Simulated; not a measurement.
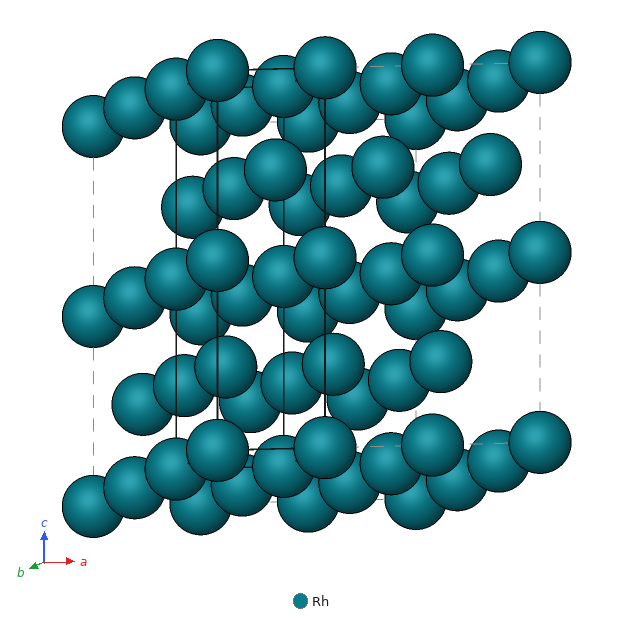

An orthographic spheres-only view of the structure, from a general direction. A 3×3×1 array of cells is drawn; the conventional unit cell has the solid edges.

Rh, space group P6_3/mmc (No. 194), a = 2.67 Å, b = 2.67 Å, c = 9.51 Å, α = 90.00°, β = 90.00°, γ = 120.00°.

Computational set-up: DFT PBE, scalar-relativistic, plane waves, PAW, an energy cutoff of 420 eV, an 18×18×6 k-point grid, Gaussian smearing of 0.1 eV, no spin polarisation.

### Is the electronic structure metallic or gapped?

A metal: bands cross the Fermi level.

### Give the pressure and its sign.

The computed pressure is -7.1 GPa (stretched: it would shrink). The stress isn't hydrostatic: its largest component is 23.6 GPa in size.

Starting structure: a structure listed in the Materials Project. The cell was then strained or its atoms displaced on purpose. It was run through an electronic-structure code as a DFT input.

At this level of theory the cell isn't at rest (stretched, at -7 GPa), so its distances can differ from those at equilibrium, the more so the softer the solid.

Cost: the PBE single point behind this (4 atoms in its input) took 20 s on one thread (processor not recorded). Command: `dft run input.yaml --threads 1 --pin off --max-ram 1331MiB --backend cpu --events-out ev --progress --plain --runs-dir out`. The program was a development build.
